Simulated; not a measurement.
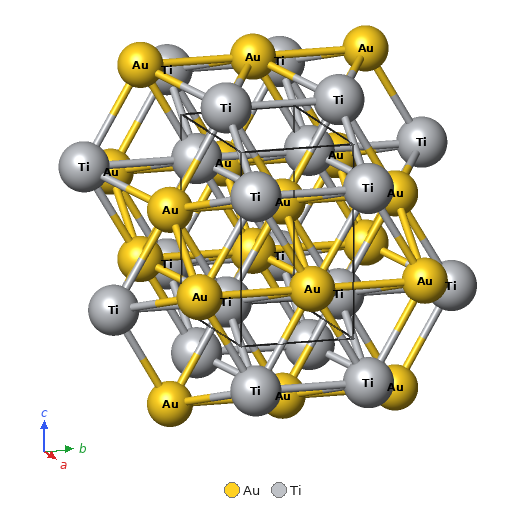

TiAu, space group Pmma (No. 51), a = 4.615 Å, b = 2.955 Å, c = 4.948 Å, α = 90.00°, β = 90.00°, γ = 90.00°. The figure gives a ball-and-stick picture of the atoms, viewed slightly off an axis. The frame is the conventional unit cell; atoms at its boundary are shown with their periodic copies. Atoms of adjacent cells appear where they bond to atoms in the box. This one geometry was run with four functionals. The cell is a structure listed in the Materials Project.

Alike in all runs: unnamed code; potentials built-in PAW; cutoff 420 eV; k mesh 4 × 5 × 3 on the run's cell of 4 atoms; occupations fermi-dirac, width 0.05 eV; no spin polarisation; no spin-orbit coupling. All runs are metallic.

```tsv
level	pressure (GPa)
HSE06	-2.2
LDA	?
PBE0	-2.7
PBEsol	-5.5
```

Question: What does LDA give?

Answer: Pressure -9.8 GPa. That is the lowest pressure of all.

Question: Order the levels by the equilibrium volume that these pressures point to, smallest first.

Answer: LDA (-9.8 GPa), PBEsol (-5.5 GPa), PBE0 (-2.7 GPa), HSE06 (-2.2 GPa). A higher pressure at one volume points to a larger equilibrium volume, as long as the bulk moduli are alike; rows a few tenths of a GPa apart can't be told apart.

Notes on single rows: HSE06 and PBE0: the k mesh is coarse (spacing up to 0.43 Å⁻¹), so the values aren't converged, least of all with exact exchange; HSE06, LDA, PBE0 and PBEsol: the k mesh is coarse (spacing up to 0.43 Å⁻¹), so the values aren't converged.

Caveat: rows whose functional differs from that of their potentials carry a shift in pressure and volume, which can reorder them; spin-orbit coupling is left out, which matters for Au, if less for volumes and forces than for levels.

Run times: 4 timed runs behind this (inputs of 4 atoms) took 4.3 to 72 s of wall time each, on 2 threads of Intel Xeon Platinum 8259CL (Skylake/Cascade Lake). Launch command: `dft run input.yaml --threads 2 --pin off --max-ram 5632MiB --backend cpu --events-out ev --progress --plain --runs-dir out`. The hosts were shared, so the times are rough. The program was a development build.
